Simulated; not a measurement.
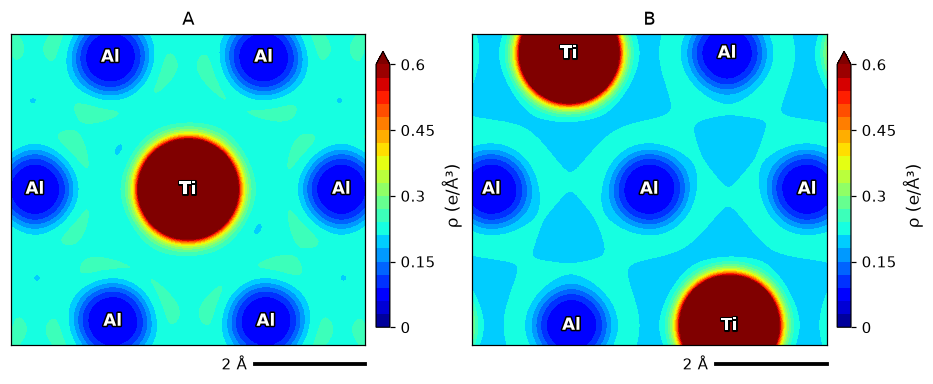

TiAl3. The valence charge density (pseudo) of two cells that differ in size, on the (111) plane of each (indices in the axes of the calculation cell), at one length scale and on one colour scale; one has 14.9 and the other 16.3 Å³ an atom.

Space group P4/mmm; a cell that goes back to a database of computed crystals (as listed there, or changed since), not necessarily the ambient phase; computed without spin polarisation.

Method: DFT PBEsol, scalar-relativistic, plane waves, PAW.

The density is the valence pseudo-density of a PAW calculation; it isn't the true density close to the nuclei.

Q: Which panel shows the smaller cell, and what does the compression change?

A: Panel A is the smaller cell, by 9 % in volume. From the larger cell to the smaller, the shortest Al–Al contact goes from 2.83 to 2.75 Å, and the density at its midpoint from 0.21 to 0.24 e/Å³; Ti–Al goes from 2.83 to 2.75 Å, and the density at its midpoint from 0.2 to 0.23 e/Å³; the pressure goes from −6 to 3.6 GPa.

Run times: of two timed runs behind this (PBEsol single point; inputs of 4 atoms), the shorter took 5.1 s of wall time and the longer 5.7 s, on 2 threads of Arm Neoverse V2. The hosts were shared, so the times are rough. The program was a development build.
